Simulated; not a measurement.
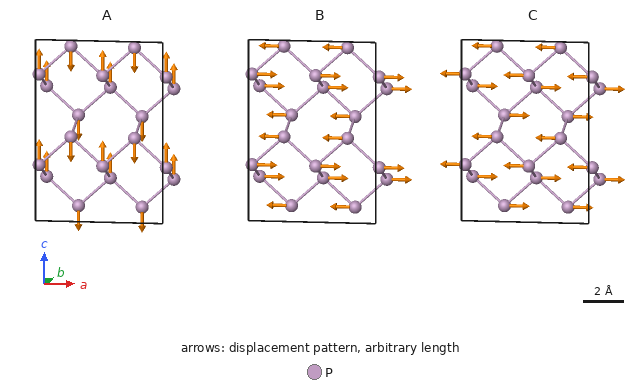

Modes of solid P, space group Pmna (No. 53), at the zone centre. The orange arrows give the relative displacements of the atoms. Style: ball-and-stick. Shown: the 2 × 2 repeat of the cell, outlined in the plane, without the vacuum, slightly off an axis.

Method: DFT PBEsol, scalar-relativistic, plane waves, PAW.

Frequencies are those without the non-analytic (LO–TO) term.

Q: Which are infrared-active and which Raman-active?

A: A is B₂u, infrared-active by symmetry (469 cm⁻¹). B is A_u, silent by symmetry (neither infrared- nor Raman-active) (437 cm⁻¹). C is B₁g, Raman-active by symmetry (186 cm⁻¹). The crystal has a centre of inversion, so no mode is both.

Limits of the set-up: without a dispersion correction the spacing of layers or molecules that only dispersion holds together is unreliable.

The PBEsol phonon run behind this took 18 s of wall time on 2 threads of Intel Xeon 6975P-C (Granite Rapids), with a peak memory of 0.71 GiB. The host was shared, and the program was a development build.
